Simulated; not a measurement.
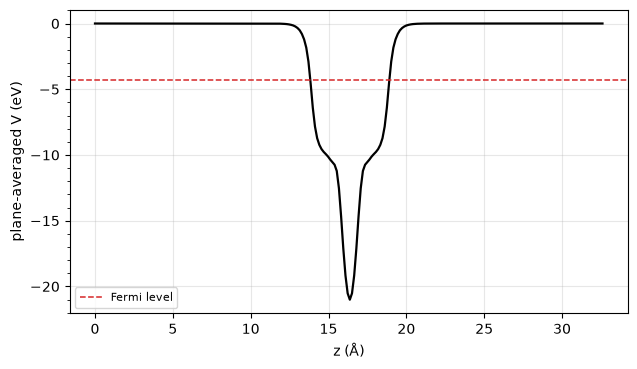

WSe2 (slab). Plane average of the electrostatic potential energy of an electron across the slab.

Changed on purpose from its base cell (strain along y +0.020, atoms relaxed).

Method: DFT PBE+D3(BJ), scalar-relativistic, plane waves, PAW.

```
CELL_PARAMETERS angstrom
3.28552 0.00000 0.00000
-1.64276 2.90225 0.00000
0.00000 0.00000 32.73749
ATOMIC_POSITIONS crystal
Se 0.33377 0.66754 0.44892
W 0.66579 0.33159 0.50000
Se 0.33377 0.66754 0.55108
```

> How far above the Fermi level of the calculation is the vacuum level?

4.3 eV. The slab has a gap, so where the Fermi level lies in it, or at its edge, is a convention, and this isn't a work function in the metallic sense.

> What are the slab's thickness and the vacuum gap?

The outermost nuclei are 3.3 Å apart, in 3 atomic planes; the rest of the cell's height, 29.4 Å, is vacuum.

Cost: the PBE+D3(BJ) relaxation behind this (3 atoms in its input) took 88 s (wall time) on 2 threads of AMD EPYC 7R43 (Zen 3), with a peak memory of 0.74 GiB. The host was shared, so the time is rough. The program was a development build.
